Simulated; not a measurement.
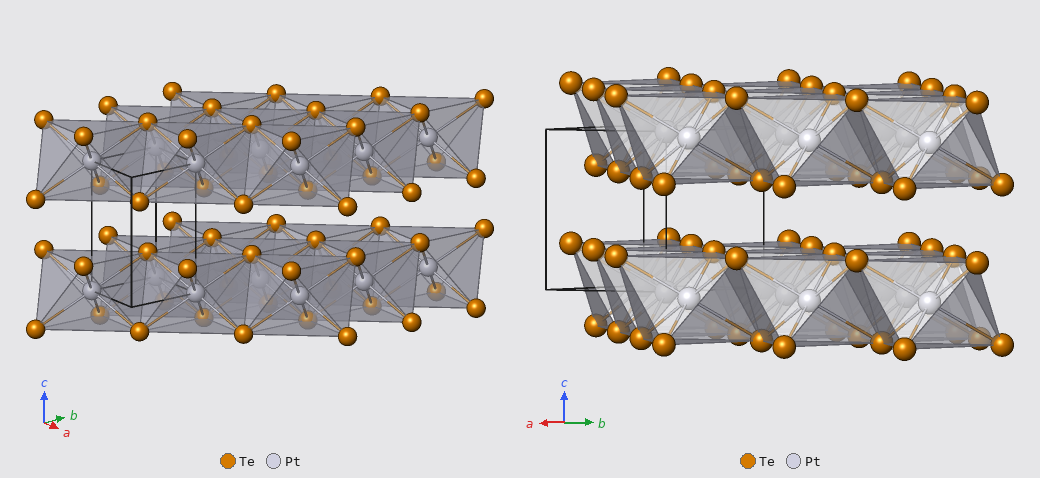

Polyhedra are drawn about Pt (bonds: Pt–Te below 3 Å); other atoms are plain spheres. Two views of the same piece.

Te2Pt (space group P-3m1, No. 164): the geometry relaxed with DFT PBE+D3(BJ), scalar-relativistic, plane waves, PAW.

> What figure surrounds each Pt atom, and what does it share with the other drawn polyhedra?

Pt: PtTe6 octahedron, sharing edges with six neighbours.

> How do these polyhedra hang together as a whole?

They form layers of edge-sharing octahedra parallel to (001).

> How far apart are the centres of linked polyhedra?

Centre to centre across a shared edge: 4.05 Å.

Time and hardware: a run of the PBE+D3(BJ) cell relaxation behind this took 47 s of wall time on 2 threads of Arm Neoverse V1. Shared host; development build.
